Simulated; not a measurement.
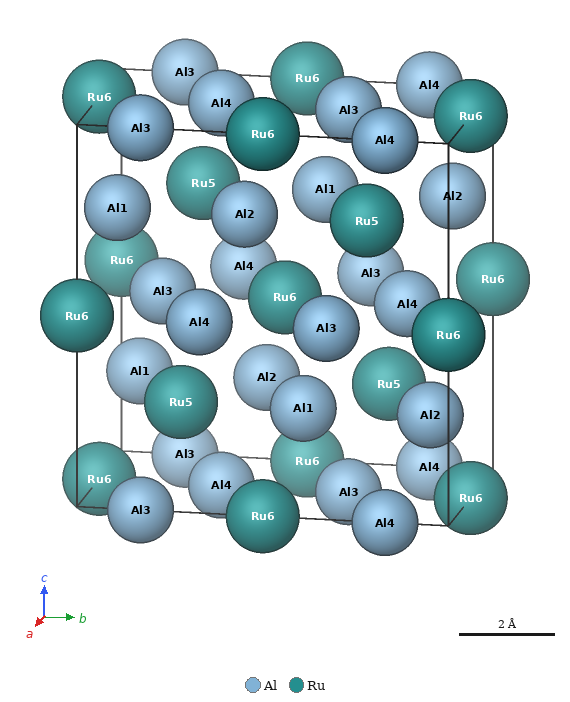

Figure 1. The structure (spheres-only view of the cell 4 times as large as that of the calculation, set on its symmetry axes, seen slightly off an axis; atoms are numbered from 1 in the order of the input).

**Mending a single-point calculation on Al₂Ru**

System: Al₂Ru (Fddd, 6 atoms in the cell).
Method of run A: DFT, PBE, plane waves, PAW, no spin polarisation.

The structure derives from a Materials Project entry. Some settings of this run were made unusual or wrong on purpose. Text and figures count atoms from 1; the logs count them from 0 in places.

## Input file, run A
```yaml
crystal:
  lattice:
    - [0.0, 4.0263163774, 4.1968182013]
    - [2.3690654962, 0.0, 4.1968182013]
    - [2.3690654962, 4.0263163774, 0.0]
  atoms:
    - { symbol: Al, position: [0.0790116663, 0.4209883337, 0.0790116663] }
    - { symbol: Al, position: [0.4209883337, 0.0790116663, 0.4209883337] }
    - { symbol: Al, position: [0.1709883337, 0.8290116663, 0.1709883337] }
    - { symbol: Al, position: [0.8290116663, 0.1709883337, 0.8290116663] }
    - { symbol: Ru, position: [0.75, 0.75, 0.75] }
    - { symbol: Ru, position: [0.5, 0.5, 0.5] }
basis:
  ecutwfc: 420
  ecutrho_ratio: 1
kpoints:
  mp_grid: { grid: [10, 10, 10] }
hamiltonian:
  xc: pbe
scf:
  occupations: { method: gaussian, width: 0.03 }
  max_iter: 75
output:
  forces: true
  eigenvalues: true
  stress: true
```

Command:
```bash
dft run input.yaml --threads 2 --pin off --max-ram 5120MiB --backend cpu --events-out ev --progress --plain --runs-dir out
```

Hardware: 2 threads of Intel Xeon @ 2.70GHz, 189 GiB of memory available, shared host.

## Output, shortened to warnings, some set-up lines, iterations and results (run A)
```
Warning: basis.ecutrho_ratio = 1 (ecutrho = 420 eV) is below the records' recommended 1680 eV
Basis set: ecut = 420 eV, 1557 PW (Γ), exchange–correlation on 60×60×48 points (8 copies of the dense FFT grid, shifted against one another)
Symmetry: 8 space group operations
k-points: 171 of 1000
Initial density: superposition of atomic densities (neutral atoms: chi_scale 0, normalization atom), corrected by the library's trained network
[...]
SCF iter   1: F=—  HF=-13911.819440 eV  |F-HF|=—  |Δ(HF+E_count)|=         —  Δρ=4.82e-3  dr2=1.42e-2  ethr=1.77e-3  ⟨swp⟩=7.2  Hψ=22841  notcnv=0  defer=5
SCF iter   2: F=—  HF=-13911.817439 eV  |F-HF|=—  |Δ(HF+E_count)|=   2.00e-3  Δρ=2.36e-3  dr2=2.09e-3  ethr=3.24e-5  ⟨swp⟩=2.0  Hψ=9005  notcnv=0  defer=82
SCF iter   3: F=—  HF=-13911.817920 eV  |F-HF|=—  |Δ(HF+E_count)|=   4.81e-4  Δρ=4.08e-4  dr2=4.13e-5  ethr=4.75e-6  ⟨swp⟩=2.8  Hψ=7040  notcnv=0  defer=16
SCF iter   4: F=—  HF=-13911.818197 eV  |F-HF|=—  |Δ(HF+E_count)|=   2.77e-4  Δρ=4.53e-5  dr2=9.82e-7  ethr=9.39e-8  ⟨swp⟩=2.8  Hψ=7454  notcnv=0  defer=16
SCF iter   5: F=-13911.818197 eV  HF=-13911.818197 eV  |F-HF|=2.53e-8  |Δ(HF+E_count)|=   1.94e-7  Δρ=8.29e-6  dr2=4.36e-8  ethr=2.23e-9  ⟨swp⟩=2.0  Hψ=8259  notcnv=0  …
SCF iter   6: F=-13911.818197 eV  HF=-13911.818197 eV  |F-HF|=8.55e-11  |Δ(HF+E_count)|=  1.27e-10  Δρ=1.50e-6  dr2=6.01e-10  ethr=9.92e-11  ⟨swp⟩=3.8  Hψ=15481  notcnv=0
SCF 1 converged in 6 iterations: F = -13911.818197 eV  dr2 = 6.01e-10
SCF converged after 6 iterations
Free energy (F): -13911.818197 eV
Harris-Foulkes:  -13911.818197 eV  (|F-HF|=8.55e-11)
Internal energy: -13911.818197 eV  (E = F + TS)
E sigma→0 (E₀):  -13911.818197 eV
Fermi energy:    14.659879 eV
--- Per-component energies (eV) ---
  E_band       = -268.803902
  E_kinetic    = 1137.572719
  E_local      = -4166.220047  (includes V_loc(G=0)·N_el)
  E_nonlocal   = 730.079101
  E_hartree    = 1547.046016
  E_xc         = -547.551785
  E_vxc        = -604.020232  (∫ρ·V_xc dr)
  E_paw        = -8793.284752  (= ΣΔE_a)
  E_vpaw       = -460.211545  (= ΣTr[D̂ρ^β])
  E_aug_tail   = -0.096267  (compensation charges beyond the density's cutoff)
  E_ewald      = -3819.363183
  E_smearing   = -0.000000  (= −TS)
  E_closure    = -0.000000  (closes the sum)
  Σ components = -13911.818197   (vs F -13911.818197, Δ=0.00e0)
--- Forces (eV/Å), atoms counted from 1 ---
  atom   1  Al     0.00000000    -0.07620981     0.00000000
  atom   2  Al     0.00000000     0.07620981     0.00000000
  atom   3  Al     0.00000000     0.07620981     0.00000000
  atom   4  Al     0.00000000    -0.07620981     0.00000000
  atom   5  Ru     0.00000000     0.00000000     0.00000000
  atom   6  Ru     0.00000000     0.00000000     0.00000000
  max |Σ_I F_I| component: 1.39e-17 eV/Å
--- Stress (GPa, compression-positive) ---
        9.775238       0.000000       0.000000
        0.000000       8.779852       0.000000
        0.000000       0.000000      26.235313
  P = ⅓ Tr σ = 14.9301 GPa (149.301 kbar)
settings of this run that can trade accuracy for cost: basis.ecutrho_ratio < 4. Do not mix this run's numbers with those of runs without the same settings; the input reference describes each key
```

Question: What should be changed in this input?

Answer: The input was spoiled on purpose: a density cutoff below the usual four times the waves' (`basis.ecutrho_ratio`). The density grid cannot represent the products of the waves. The program still converged; that alone doesn't make its numbers results for the intended system. The program warns: the cutoff is below the recommended one.

A run of the same system that converges differs from this input as follows (lines with − go, lines with + come):
```diff
-  ecutrho_ratio: 1
-  max_iter: 75
```

## Output, shortened to warnings, some set-up lines, iterations and results (run B)
```
Basis set: ecut = 420 eV, 1557 PW (Γ), exchange–correlation on 80×72×64 points (8 copies of the dense FFT grid, shifted against one another)
Symmetry: 8 space group operations
k-points: 171 of 1000
Initial density: superposition of atomic densities (neutral atoms: chi_scale 0, normalization atom), corrected by the library's trained network
[...]
SCF iter   1: F=—  HF=-13911.272400 eV  |F-HF|=—  |Δ(HF+E_count)|=         —  Δρ=4.12e-3  dr2=9.56e-3  ethr=1.77e-3  ⟨swp⟩=7.2  Hψ=22808  notcnv=0  defer=6
SCF iter   2: F=—  HF=-13911.271320 eV  |F-HF|=—  |Δ(HF+E_count)|=   1.08e-3  Δρ=1.83e-3  dr2=1.00e-3  ethr=2.17e-5  ⟨swp⟩=2.4  Hψ=9280  notcnv=0  defer=72
SCF iter   3: F=—  HF=-13911.271584 eV  |F-HF|=—  |Δ(HF+E_count)|=   2.64e-4  Δρ=4.42e-4  dr2=4.58e-5  ethr=2.28e-6  ⟨swp⟩=2.5  Hψ=7623  notcnv=0  defer=15
SCF iter   4: F=—  HF=-13911.271592 eV  |F-HF|=—  |Δ(HF+E_count)|=   7.90e-6  Δρ=5.29e-5  dr2=2.45e-6  ethr=1.04e-7  ⟨swp⟩=2.1  Hψ=7269  notcnv=0  defer=15
SCF iter   5: F=-13911.271592 eV  HF=-13911.271592 eV  |F-HF|=2.03e-9  |Δ(HF+E_count)|=   2.90e-7  Δρ=1.02e-5  dr2=3.87e-8  ethr=5.58e-9  ⟨swp⟩=2.3  Hψ=6869  notcnv=0  …
SCF iter   6: F=-13911.271592 eV  HF=-13911.271592 eV  |F-HF|=1.50e-9  |Δ(HF+E_count)|=   6.30e-9  Δρ=1.61e-6  dr2=2.15e-9  ethr=8.80e-11  ⟨swp⟩=4.0  Hψ=16771  notcnv=0
SCF 1 converged in 6 iterations: F = -13911.271592 eV  dr2 = 2.15e-9
SCF converged after 6 iterations
Free energy (F): -13911.271592 eV
Harris-Foulkes:  -13911.271592 eV  (|F-HF|=1.50e-9)
Internal energy: -13911.271592 eV  (E = F + TS)
E sigma→0 (E₀):  -13911.271592 eV
Fermi energy:    14.646694 eV
--- Per-component energies (eV) ---
  E_band       = -267.986206
  E_kinetic    = 1138.434882
  E_local      = -4166.972764  (includes V_loc(G=0)·N_el)
  E_nonlocal   = 730.087961
  E_hartree    = 1547.879178
  E_xc         = -547.634610
  E_vxc        = -604.205176  (∫ρ·V_xc dr)
  E_paw        = -8793.702694  (= ΣΔE_a)
  E_vpaw       = -461.086748  (= ΣTr[D̂ρ^β])
  E_aug_tail   = -0.000362  (compensation charges beyond the density's cutoff)
  E_ewald      = -3819.363183
  E_smearing   = -0.000000  (= −TS)
  E_closure    = -0.000000  (closes the sum)
  Σ components = -13911.271592   (vs F -13911.271592, Δ=0.00e0)
--- Forces (eV/Å), atoms counted from 1 ---
  atom   1  Al     0.00000000    -0.07279399     0.00000000
  atom   2  Al     0.00000000     0.07279399     0.00000000
  atom   3  Al     0.00000000     0.07279399     0.00000000
  atom   4  Al     0.00000000    -0.07279399     0.00000000
  atom   5  Ru    -0.00000000     0.00000000     0.00000000
  atom   6  Ru     0.00000000     0.00000000     0.00000000
  max |Σ_I F_I| component: 6.94e-18 eV/Å
--- Stress (GPa, compression-positive) ---
        6.012766       0.000000       0.000000
        0.000000       4.773239       0.000000
        0.000000       0.000000      22.383114
  P = ⅓ Tr σ = 11.0564 GPa (110.564 kbar)
```

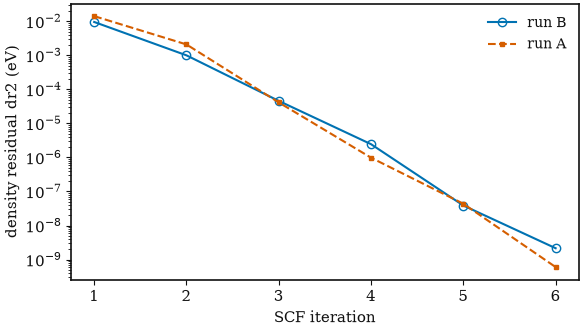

Figure 2. Convergence of the two runs: density residual dr2 against the SCF iteration. Run B takes 6 iterations in all, and run A takes 6.

## The two runs side by side

```tsv
quantity	run A	run B
outcome	converged	converged
free energy per atom (eV)	−2318.6364	−2318.5453
gap on the mesh (eV)	0.42	0.38
pressure (GPa)	14.93	11.06
largest force (eV/Å)	0.076	0.073
SCF iterations	6	6
irreducible k-points	171	171
plane waves at Γ	1557	1557
wall time (shared host)	22 s	15 s
```

The free energy of run B is 91.1 meV per atom higher, which comes mainly from the change of cutoff or grids; a solver setting shouldn't move a converged energy. The gap on the mesh goes from 0.42 to 0.38 eV. The pressure goes from 14.93 to 11.06 GPa. The number of SCF iterations is the same. On the same kind of shared host run B took about 0.67 times as long.
